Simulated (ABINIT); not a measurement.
Run report: BN, optical-spectrum calculation (part 2 of 2)

The same run, continued: BN (R3m, 2 atoms in the cell); Kohn-Sham DFT of a periodic cell, PBE, PseudoDojo NC SR PBE v0.4.1 standard, no spin polarisation (ABINIT 10.8.3); cutoff 952.4 eV, 12×12×12 k-mesh, fixed occupations. The structure derives from a Materials Project entry.

Geometry of the input (Å; fractional positions):
```
1.2511  0.7223  3.3729
-1.2511  0.7223  3.3729
0.0000  -1.4447  3.3729
N  0.6672  0.6672  0.6672
B  0.0003  0.0003  0.0003
```

### The program's output, continued
```
--- !ResultsGS
iteration_state: {dtset: 1, }
comment   : Summary of ground state results
lattice_vectors:
- [  2.3642775,   1.3650163,   6.3739223, ]
- [ -2.3642775,   1.3650163,   6.3739223, ]
- [  0.0000000,  -2.7300325,   6.3739223, ]
lattice_lengths: [   6.93397,    6.93397,    6.93397, ]
lattice_angles: [ 39.872,  39.872,  39.872, ] # degrees, (23, 13, 12)
lattice_volume:   1.2342249E+02
convergence: {deltae:  1.936E-13, res2:  9.902E-15, residm:  2.767E-16, diffor: null, }
etotal    :  -1.34073442E+01
entropy   :   0.00000000E+00
fermie    :   9.78314203E-02
cartesian_stress_tensor: # hartree/bohr^3
- [ -9.45202357E-05,   0.00000000E+00,   0.00000000E+00, ]
- [  0.00000000E+00,  -9.45202355E-05,   0.00000000E+00, ]
- [  0.00000000E+00,   0.00000000E+00,  -5.18522255E-05, ]
pressure_GPa:   2.3624E+00
xred      :
- [  6.6724E-01,   6.6724E-01,   6.6724E-01,  N]
- [  3.2880E-04,   3.2880E-04,   3.2880E-04,  B]
cartesian_forces: # hartree/bohr
- [ -1.61570292E-21,  -3.52860222E-21,  -7.03331365E-05, ]
- [  1.61570292E-21,   3.52860222E-21,   7.03331365E-05, ]
force_length_stats: {min:   7.03331365E-05, max:   7.03331365E-05, mean:   7.03331365E-05, }
...

 Integrated electronic density in atomic spheres:
 ------------------------------------------------
 Atom  Sphere_radius  Integrated_density
    1        2.00000          5.76648214
    2        2.00000          3.51173511
================================================================================

 ----iterations are completed or convergence reached----

 Mean square residual over all n,k,spin=   60.615E-19; max=  27.668E-17
 reduced coordinates (array xred) for    2 atoms
       0.667238200000      0.667238200000      0.667238200000
       0.000328800000      0.000328800000      0.000328800000
 rms dE/dt=  4.4830E-04; max dE/dt=  4.4888E-04; dE/dt below (all hartree)
    1       0.000448880637      0.000448880637      0.000448880637
    2      -0.000447715253     -0.000447715253     -0.000447715253

 cartesian coordinates (angstrom) at end:
    1      0.00000000000000    -0.00000000000000     6.75165203992790
    2      0.00000000000000     0.00000000000000     0.00332706249542

 cartesian forces (hartree/bohr) at end:
    1     -0.00000000000000    -0.00000000000000    -0.00007033313655
    2      0.00000000000000     0.00000000000000     0.00007033313655
 frms,max,avg= 4.0606855E-05 7.0333137E-05   0.000E+00  0.000E+00 -9.142E-08 h/b

 cartesian forces (eV/Angstrom) at end:
    1     -0.00000000000000    -0.00000000000000    -0.00361667529586
    2      0.00000000000000     0.00000000000000     0.00361667529586
 frms,max,avg= 2.0880885E-03 3.6166753E-03   0.000E+00  0.000E+00 -4.701E-06 e/A
 length scales=  1.889726125908  1.889726125908  1.889726125908 bohr
              =  1.000000000000  1.000000000000  1.000000000000 angstroms
 Fermi (or HOMO) energy (hartree) =   0.09783   Average Vxc (hartree)=  -0.36870
 Eigenvalues (hartree) for nkpt= 189  k points:
 kpt#   1, nband=  4, wtk=  0.00058, kpt=  0.0000  0.0000  0.0000 (reduced coord)
  -0.55488   -0.05580    0.05006    0.05006
 prteigrs : prtvol=0 or 1, do not print more k-points.

--- !EnergyTerms
iteration_state     : {dtset: 1, }
comment             : Components of total free energy in Hartree
kinetic             :  9.36837699879242E+00
hartree             :  4.22099626927519E+00
xc                  : -4.33736592250373E+00
Ewald energy        : -9.01038243178441E+00
psp_core            :  5.57319827704972E-01
local_psp           : -1.31365117404086E+01
non_local_psp       : -1.06977720472455E+00
total_energy        : -1.34073442036487E+01
total_energy_eV     : -3.64832421658298E+02
band_energy         : -1.30686253252473E+00
...

 Cartesian components of stress tensor (hartree/bohr^3)
  sigma(1 1)= -9.45202357E-05  sigma(3 2)=  0.00000000E+00
  sigma(2 2)= -9.45202355E-05  sigma(3 1)=  0.00000000E+00
  sigma(3 3)= -5.18522255E-05  sigma(2 1)=  0.00000000E+00

-Cartesian components of stress tensor (GPa)         [Pressure=  2.3624E+00 GPa]
- sigma(1 1)= -2.78088134E+00  sigma(3 2)=  0.00000000E+00
- sigma(2 2)= -2.78088134E+00  sigma(3 1)=  0.00000000E+00
- sigma(3 3)= -1.52554514E+00  sigma(2 1)=  0.00000000E+00

================================================================================
== DATASET  2 ==================================================================

--- !DatasetInfo
iteration_state: {dtset: 2, }
dimensions: {natom: 2, nkpt: 189, mband: 16, nsppol: 1, nspinor: 1, nspden: 1, mpw: 1246, }
cutoff_energies: {ecut:  35.0, pawecutdg:  -1.0, }
electrons: {nelect:   8.00000000E+00, charge:   0.00000000E+00, occopt:   1.00000000E+00, tsmear:   1.00000000E-02, }
meta: {optdriver: 0, ionmov: 0, optcell: 0, iscf: -2, paral_kgb: 0, }
...

 mkfilename : getden/=0, take file _DEN from output of DATASET   1.

 Exchange-correlation functional for the present dataset will be:
  GGA: Perdew-Burke-Ernzerhof functional - ixc=11
  J.P.Perdew, K.Burke, M.Ernzerhof, PRL 77, 3865 (1996)

 Real(R)+Recip(G) space primitive vectors, cartesian coordinates (Bohr,Bohr^-1):
 R(1)=  2.3642775  1.3650163  6.3739223  G(1)=  0.2114811  0.1220987  0.0522964
 R(2)= -2.3642775  1.3650163  6.3739223  G(2)= -0.2114811  0.1220987  0.0522964
 R(3)=  0.0000000 -2.7300325  6.3739223  G(3)=  0.0000000 -0.2441973  0.0522964
 Unit cell volume ucvol=  1.2342249E+02 bohr^3
 Angles (23,13,12)=  3.98719868E+01  3.98719868E+01  3.98719868E+01 degrees

 getcut: wavevector=  0.0000  0.0000  0.0000  ngfft=  40  40  40
         ecut(hartree)=     35.000   => boxcut(ratio)=   2.16722
--------------------------------------------------------------------------------

================================================================================
 Non-SCF case, kpt    1 (  0.00000  0.00000  0.00000), residuals and eigenvalues=
  3.69E-13  2.41E-13  2.81E-13  1.77E-13  8.50E-13  6.80E-13  2.74E-13  2.97E-13
  8.95E-14  5.18E-13  7.21E-13  2.42E-13  2.06E-13  7.53E-13  2.30E-12  9.64E-08
 -5.5488E-01 -5.5805E-02  5.0059E-02  5.0059E-02  2.8897E-01  5.3055E-01
  5.3055E-01  5.7990E-01  6.4124E-01  1.0516E+00  1.1239E+00  1.1712E+00
  1.1712E+00  1.2689E+00  1.2689E+00  1.4392E+00
 prteigrs : prtvol=0 or 1, do not print more k-points.

--- !ResultsGS
iteration_state: {dtset: 2, }
comment   : Summary of ground state results
lattice_vectors:
- [  2.3642775,   1.3650163,   6.3739223, ]
- [ -2.3642775,   1.3650163,   6.3739223, ]
- [  0.0000000,  -2.7300325,   6.3739223, ]
lattice_lengths: [   6.93397,    6.93397,    6.93397, ]
lattice_angles: [ 39.872,  39.872,  39.872, ] # degrees, (23, 13, 12)
lattice_volume:   1.2342249E+02
convergence: {deltae:  0.000E+00, res2:  0.000E+00, residm:  9.996E-13, diffor:  0.000E+00, }
etotal    :  -1.34073442E+01
entropy   :   0.00000000E+00
fermie    :   9.78314203E-02
cartesian_stress_tensor: null
pressure_GPa: null
xred      :
- [  6.6724E-01,   6.6724E-01,   6.6724E-01,  N]
- [  3.2880E-04,   3.2880E-04,   3.2880E-04,  B]
cartesian_forces: null
force_length_stats: {min: null, max: null, mean: null, }
...

 Integrated electronic density in atomic spheres:
 ------------------------------------------------
 Atom  Sphere_radius  Integrated_density
    1        2.00000          5.76648214
    2        2.00000          3.51173511
================================================================================

 ----iterations are completed or convergence reached----

 Mean square residual over all n,k,spin=   43.201E-14; max=  99.956E-14
 reduced coordinates (array xred) for    2 atoms
       0.667238200000      0.667238200000      0.667238200000
       0.000328800000      0.000328800000      0.000328800000

 cartesian coordinates (angstrom) at end:
    1      0.00000000000000    -0.00000000000000     6.75165203992790
    2      0.00000000000000     0.00000000000000     0.00332706249542
 length scales=  1.889726125908  1.889726125908  1.889726125908 bohr
              =  1.000000000000  1.000000000000  1.000000000000 angstroms
 Eigenvalues (hartree) for nkpt= 189  k points:
 kpt#   1, nband= 16, wtk=  0.00058, kpt=  0.0000  0.0000  0.0000 (reduced coord)
  -0.55488   -0.05580    0.05006    0.05006    0.28897    0.53055    0.53055    0.57990
   0.64124    1.05158    1.12390    1.17121    1.17121    1.26895    1.26895    1.43916
 prteigrs : prtvol=0 or 1, do not print more k-points.

================================================================================
== DATASET  3 ==================================================================

--- !DatasetInfo
iteration_state: {dtset: 3, }
dimensions: {natom: 2, nkpt: 189, mband: 12, nsppol: 1, nspinor: 1, nspden: 1, mpw: 1246, }
cutoff_energies: {ecut:  35.0, pawecutdg:  -1.0, }
electrons: {nelect:   8.00000000E+00, charge:   0.00000000E+00, occopt:   1.00000000E+00, tsmear:   1.00000000E-02, }
meta: {optdriver: 8, wfk_task: 7, }
...

 mkfilename : getwfk/=0, take file _WFK from output of DATASET   2.

 Exchange-correlation functional for the present dataset will be:
  GGA: Perdew-Burke-Ernzerhof functional - ixc=11
  J.P.Perdew, K.Burke, M.Ernzerhof, PRL 77, 3865 (1996)

--------------------------------------------------------------------------------

 Computation of velocity matrix elements (DDK)

 Parameters extracted from the Abinit header:
    ecut:     35.0
    nkpt:    1728
    mband:   16
    nsppol:  1
    nspinor: 1
    useylm:  0
    inclvkb: 2
    bmin: 1, bmax: 16
    Computing diagonal and off-diagonal matrix elements
    Between band index bmin: 1, bmax: 16

== END DATASET(S) ==============================================================
================================================================================

 -outvars: echo values of variables after computation  --------
            acell      1.8897261259E+00  1.8897261259E+00  1.8897261259E+00 Bohr
           etotal1    -1.3407344204E+01
           etotal3     0.0000000000E+00
            fcart1    -1.6157029200E-21 -3.5286022237E-21 -7.0333136548E-05
                       1.6157029200E-21  3.5286022237E-21  7.0333136548E-05
            fcart3     0.0000000000E+00  0.0000000000E+00  0.0000000000E+00
                       0.0000000000E+00  0.0000000000E+00  0.0000000000E+00
            rprim      1.2511217832E+00  7.2233549830E-01  3.3729344033E+00
                      -1.2511217832E+00  7.2233549830E-01  3.3729344033E+00
                       0.0000000000E+00 -1.4446709966E+00  3.3729344033E+00
           strten1    -9.4520235693E-05 -9.4520235454E-05 -5.1852225526E-05
                       0.0000000000E+00  0.0000000000E+00  0.0000000000E+00
           strten3     0.0000000000E+00  0.0000000000E+00  0.0000000000E+00
                       0.0000000000E+00  0.0000000000E+00  0.0000000000E+00
           xangst      1.3713208442E-17 -7.5713683757E-18  6.7516520399E+00
                       8.6884777766E-20  2.7735341848E-20  3.3270624954E-03
             xred      6.6723820000E-01  6.6723820000E-01  6.6723820000E-01
                       3.2880000000E-04  3.2880000000E-04  3.2880000000E-04
 Calculation completed.
```

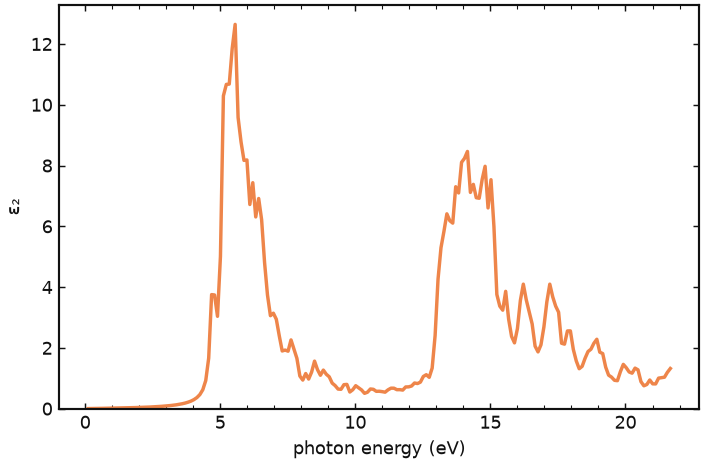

Fig. 1: Imaginary part of the dielectric function (first component that the program prints). The highest peak, 12.6, lies at 5.55 eV.

### Results in brief

| quantity | value |
| --- | --- |
| outcome | converged |
| space group (tolerance 0.01 Å) | R3m (160) |
| electrons treated | 8 |
| free energy | −364.8324 eV |
| Fermi energy of the self-consistent step | 2.662 eV |
| pressure | 2.36 GPa |
| largest force (length of the vector) | 0.004 eV/Å |
| wall time | 2.1 min |
| peak memory | 0.64 GiB |

Hardware: one thread of Arm Neoverse V2. The host was shared with other jobs.
